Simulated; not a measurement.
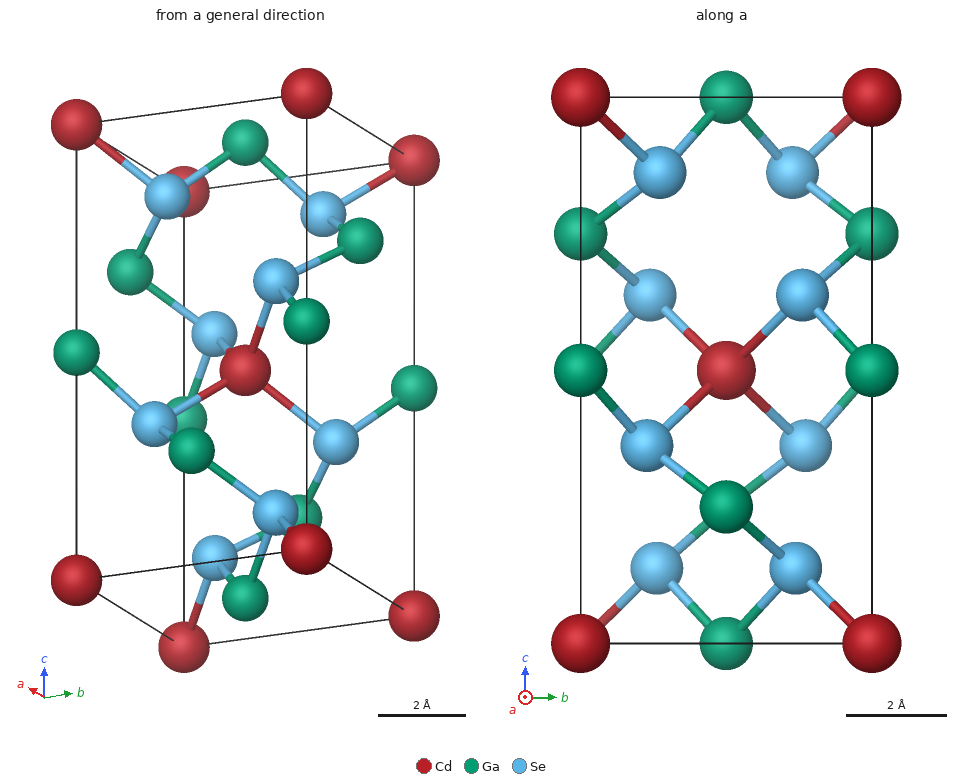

The image is a ball-and-stick drawing of a crystal, viewed from a general direction and along the a axis. The parallelepiped is the conventional unit cell.

Cell parameters: a = 5.864 Å, b = 5.864 Å, c = 10.995 Å, α = 90.00°, β = 90.00°, γ = 90.00°.

> Determine the stoichiometry.

CdGa2Se4. The cell holds 2 Cd, 4 Ga, 8 Se, counting shared atoms by their share.

> What lattice type does the structure have?

Body-centred tetragonal.

> Determine the space group.

I-4 (No. 82), with Cd on 2a, Ga on 2c, Ga on 2b and Se on 8g.

> What is Cd bonded to?

Each Cd has four Se in a tetrahedral arrangement at about 2.7 Å.

> Describe the environment of the Se atoms.

Each Se has two Ga and one Cd in a trigonal pyramidal arrangement (about 2.5 Å to Ga, 2.7 Å to Cd).

> What kind of network do the bonds form?

The bonds build a three-dimensional framework.

The structure comes from a structure as deposited in the Crystallography Open Database. What is shown is the relaxed result from DFT PBE, scalar-relativistic, plane waves, PAW.

The PBE cell relaxation behind this (7 atoms in its input) took 1.7 min of wall time on 4 threads of Arm Neoverse V2, with a peak memory of 1.1 GiB. The command was `dft run input.yaml --threads 4 --pin off --max-ram 9216MiB --backend cpu --events-out ev --progress --plain --runs-dir out`. The host was shared with other jobs. The program was a development build.
